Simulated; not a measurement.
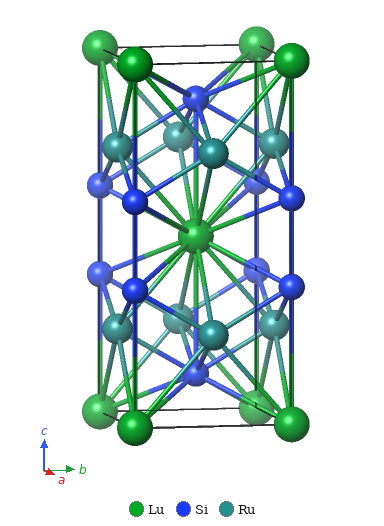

We look at a ball-and-stick model of the crystal slightly off an axis. The frame is the conventional unit cell; atoms at its boundary are shown with their periodic copies.

Lattice: a = 4.10 Å, b = 4.10 Å, c = 9.34 Å, α = 90.00°, β = 90.00°, γ = 90.00°.

The bonds drawn are Lu–Ru up to 3.58 Å, Lu–Si up to 3.87 Å, Ru–Si up to 2.99 Å, Si–Si up to 2.58 Å (cut-off distances).

> Find the formula by counting the atoms in the cell.

LuSi2Ru2. The cell holds 2 Lu, 4 Si, 4 Ru, counting shared atoms by their share.

> Identify the Bravais lattice.

Body-centred tetragonal.

> Name the space group.

I4/mmm (No. 139), with Lu on 2a, Si on 4e and Ru on 4d.

> What does the coordination shell of Lu look like?

Ten Si and eight Ru (about 3.1 to 3.5 Å to Si, 3.1 Å to Ru). Not all metal-metal contacts are counted.

Where the cell comes from: a structure as deposited in the Crystallography Open Database, scaled to 97.7 % of the listed volume. No relaxation was applied. It was the input of a calculation with the program.

At this level of theory the cell isn't at rest (force components up to 1.7 eV/Å), so its distances can differ from those at equilibrium, the more so the softer the solid.

The run behind this (5 atoms in its input) took 90 s of wall time on one thread (processor not recorded). The program was a development build.
